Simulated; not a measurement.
A series of calculations on Rh

## 1. Relaxation

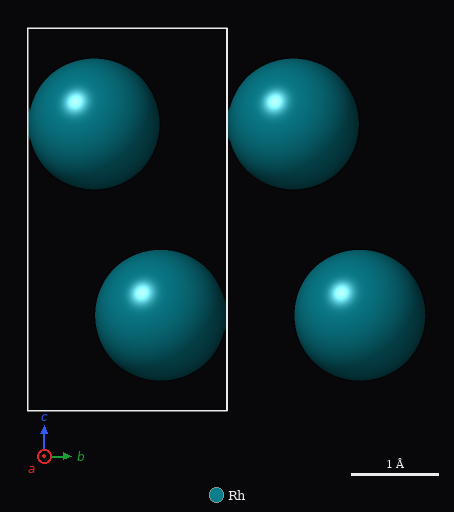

This is the input geometry for a relaxation of a crystal of Rh (set up in P6_3/mmc). A spheres-only model of the cell of the calculation, repeated 1 × 2 × 1 with one cell outlined, seen along the a axis.

Case: biaxial strain in the a-b plane of -2.0 %; c and atoms relaxed.

These are results of DFT PBE, scalar-relativistic, plane waves, PAW, not measurements.

The input:
```yaml
crystal:
  lattice:
    - [2.6702933414, 0.0, 0.0]
    - [-1.3351466707, 2.3125418692, 0.0]
    - [0.0, 0.0, 4.4374608056]
  atoms:
    - { symbol: Rh, position: [0.6666666667, 0.3333333333, 0.75] }
    - { symbol: Rh, position: [0.3333333333, 0.6666666667, 0.25] }
basis:
  ecutwfc: 420
kpoints:
  mp_grid: { grid: [24, 24, 12] }
hamiltonian:
  xc: pbe
scf:
  occupations: { method: gaussian, width: 0.1 }
output:
  forces: true
  stress: true
  eigenvalues: true
relax:
  adjacent_minimum: "off"
  f_tol: 0.008
  max_steps: 40
  cell: { stress_tol: 0.015, fix: [a, b, gamma] }
```

Launched with:
```bash
dft run input.yaml --threads 1 --pin off --max-ram 2560MiB --backend cpu --events-out ev --progress --plain --runs-dir out
```

Predict the outcome.

The atoms keep their places relative to the cell (all moves are under 0.005 Å). The volume changes by +0.5 %, with a = b unchanged at 2.670 Å, c 4.437 → 4.462 Å (+0.5 %). Among the contacts that change: Rh1–Rh2 2.702 → 2.712 Å. The space group stays P6_3/mmc (No. 194). After 3 accepted moves (4 points after the start) the energy has fallen by 0.6 meV per atom. All forces vanish by symmetry, so only the cell relaxes. Pressure: 7.93 GPa at the start and 6.43 GPa at the end. At 1 point the geometry stayed and the basis and grid were re-selected for the new cell (energy shift of 0.1 meV per atom at most each time). Cost: 83 s on 1 thread of Intel(R) Xeon(R) Platinum 8259CL CPU @ 2.50GHz (Skylake/Cascade Lake), on a shared host, peak memory 0.55 GiB.

## 2. Relaxation

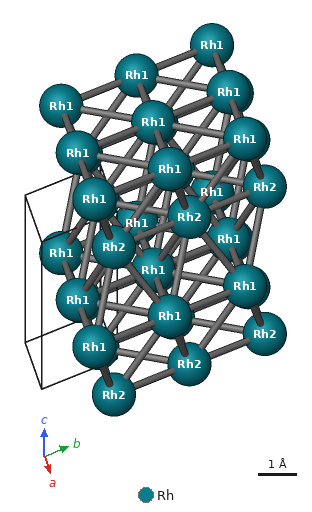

Starting structure of crystalline Rh (set up in P6_3/mmc). A ball-and-stick model of the cell of the calculation, repeated 3 × 3 × 2 with one cell outlined, seen from a free direction.

Case: biaxial strain in the a-b plane of -4.0 %; c and atoms relaxed.

All numbers below come from DFT PBE, scalar-relativistic, plane waves, PAW.

The input:
```yaml
crystal:
  lattice:
    - [2.6157975589, 0.0, 0.0]
    - [-1.3078987795, 2.2653471372, 0.0]
    - [0.0, 0.0, 4.4900789179]
  atoms:
    - { symbol: Rh, position: [0.6666666667, 0.3333333333, 0.75] }
    - { symbol: Rh, position: [0.3333333333, 0.6666666667, 0.25] }
basis:
  ecutwfc: 420
kpoints:
  mp_grid: { grid: [24, 24, 12] }
hamiltonian:
  xc: pbe
scf:
  occupations: { method: gaussian, width: 0.1 }
output:
  forces: true
  stress: true
  eigenvalues: true
relax:
  adjacent_minimum: "off"
  f_tol: 0.008
  max_steps: 40
  cell: { stress_tol: 0.015, fix: [a, b, gamma] }
```

Run as
```bash
dft run input.yaml --threads 1 --pin off --max-ram 2560MiB --backend cpu --events-out ev --progress --plain --runs-dir out
```

Predict the outcome.

Answer. No atom moves by more than 0.005 Å relative to the cell. The drawn cell changes as follows: a = b unchanged at 2.616 Å, c 4.490 → 4.536 Å (+1.0 %); the volume changes by +1.0 %. Near-neighbour distances that change, for instance: Rh1–Rh2 2.706 → 2.725 Å. The space group stays P6_3/mmc (No. 194). Over 3 accepted moves (4 points after the start) the energy falls by 2.0 meV per atom. All forces vanish by symmetry, so only the cell relaxes. Pressure: 18.12 GPa at the start and 15.14 GPa at the end. At 1 point the geometry stayed and the basis and grid were re-selected for the new cell (energy shift of 0.1 meV per atom at most each time).

History of the run:

```
step  E − E(0), meV/atom  pressure, GPa  volume, Å³/atom                      note
   0                0.00          18.12           13.303                          
   1               -1.54          14.01           13.494                          
   2               -1.89          15.10           13.442                          
   3               -1.89          15.15           13.439                          
   4               -1.99          15.14           13.439  same geometry, new basis
```

After the run, drawn alike:

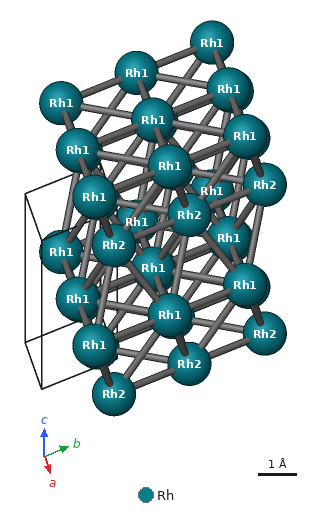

## 3. A change

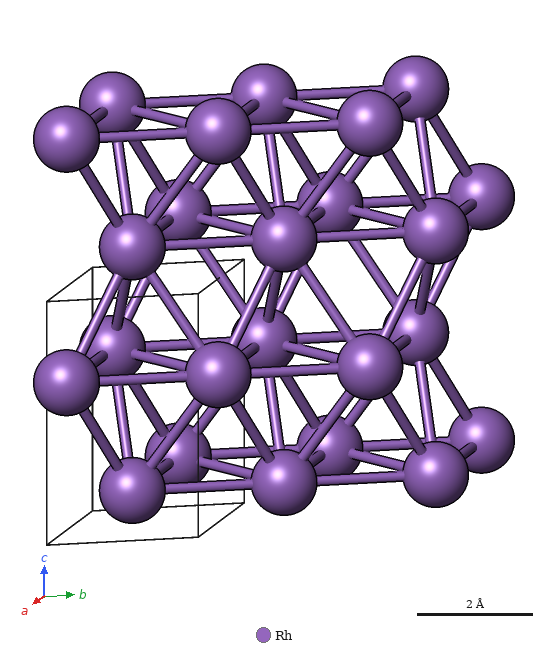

The starting point is crystalline Rh (set up in P6_3/mmc). The picture is a ball-and-stick view of the cell of the calculation, repeated 2 × 3 × 2 with one cell outlined, seen slightly off an axis.

Level of theory: DFT PBE, scalar-relativistic, plane waves, PAW. Settings: plane-wave cutoff 420 eV; k-point mesh 24 × 24 × 12; occupations gaussian; smearing width 0.1 eV; no spin polarisation.

Now this is done to it. Biaxial strain in the a–b plane, −6.0 %, is applied. The c axis and the atoms are relaxed.

Input file:
```yaml
crystal:
  lattice:
    - [2.5613017765, 0.0, 0.0]
    - [-1.2806508882, 2.2181524052, 0.0]
    - [0.0, 0.0, 4.5426970302]
  atoms:
    - { symbol: Rh, position: [0.6666666667, 0.3333333333, 0.75] }
    - { symbol: Rh, position: [0.3333333333, 0.6666666667, 0.25] }
basis:
  ecutwfc: 420
kpoints:
  mp_grid: { grid: [24, 24, 12] }
hamiltonian:
  xc: pbe
scf:
  occupations: { method: gaussian, width: 0.1 }
output:
  forces: true
  stress: true
  eigenvalues: true
relax:
  adjacent_minimum: "off"
  f_tol: 0.008
  max_steps: 40
  cell: { stress_tol: 0.015, fix: [a, b, gamma] }
```

Launched with:
```bash
dft run input.yaml --threads 1 --pin off --max-ram 2560MiB --backend cpu --events-out ev --progress --plain --runs-dir out
```

**What is the effect?**

The energy rises by 179 meV per atom. Pressure: 0.0 GPa before, 26.6 GPa after. The principal stresses (compression positive) are 0.0 GPa along c and 40.0 GPa across it. The drawn cell changes as follows: a = b 2.725 → 2.561 Å (−6.0 %), c 4.385 → 4.609 Å (+5.1 %); the volume changes by −7.1 %. No atom moves by more than 0.005 Å relative to the cell. Among the bonded contacts that change: Rh–Rh 2.725 → 2.561 Å, Rh–Rh 2.698 → 2.738 Å. The space group stays P6_3/mmc (No. 194).

The changed structure in the same view:

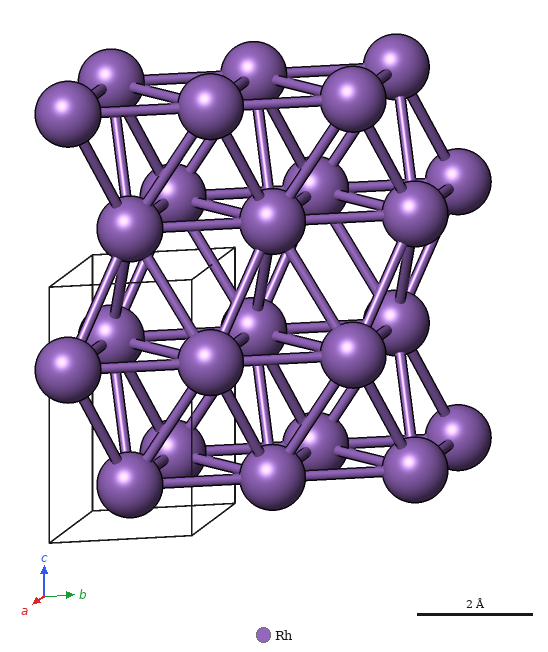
